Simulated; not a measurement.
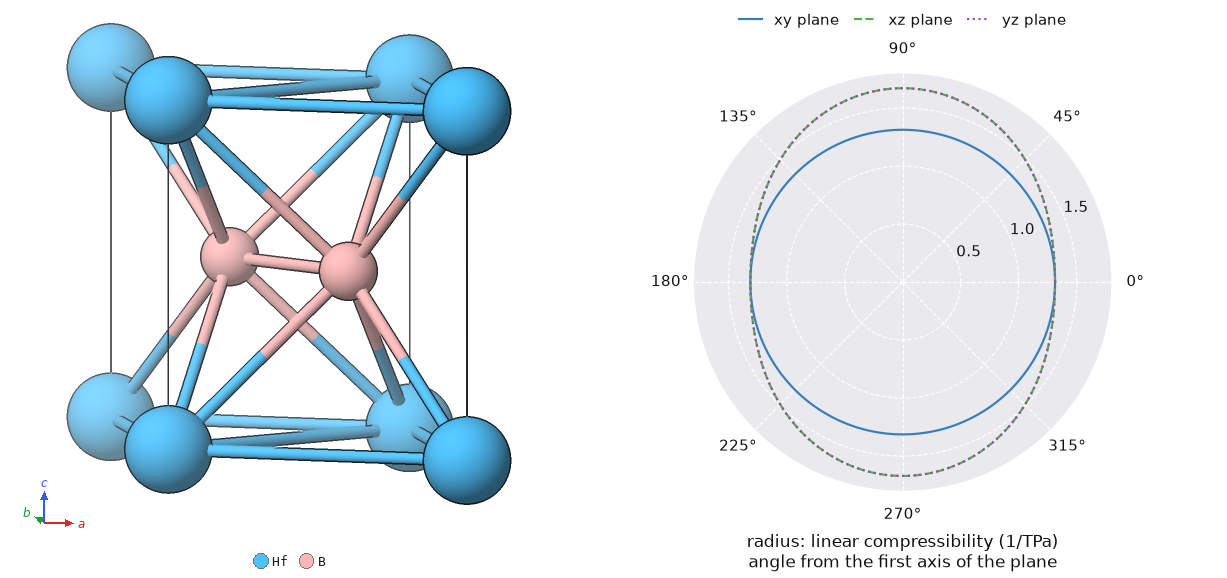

The figure shows the linear compressibility under hydrostatic pressure as a function of direction in the xy, xz and yz planes for HfB₂, space group P6/mmm (No. 191). The cell is drawn beside the plot.

The given structure:
```
CELL_PARAMETERS angstrom
3.14000 0.00000 0.00000
-1.57000 2.71932 0.00000
0.00000 0.00000 3.48000
ATOMIC_POSITIONS crystal
Hf 0.00000 0.00000 0.00000
B 0.66667 0.33333 0.50000
B 0.33333 0.66667 0.50000
```

Method: plane-wave DFT, no spin polarisation; elastic constants in Voigt order on the axes of the given cell. Level: SVWN5.

k mesh 7×7×6; occupations Methfessel–Paxton; smearing width 0.1 eV; potentials built-in PAW; wave cutoff 420 eV; density cutoff 1680 eV.

> How much does each axis shrink under pressure?

The linear compressibility is 1.31, 1.31 and 1.67 1/TPa along x, y and z.

Time and hardware: the SVWN5 elastic-constant run behind this (3 atoms in its input) took 5.6 s of wall time on 2 threads of AMD EPYC 9R05 (Zen 5). The host was shared with other jobs. The program was a development build.
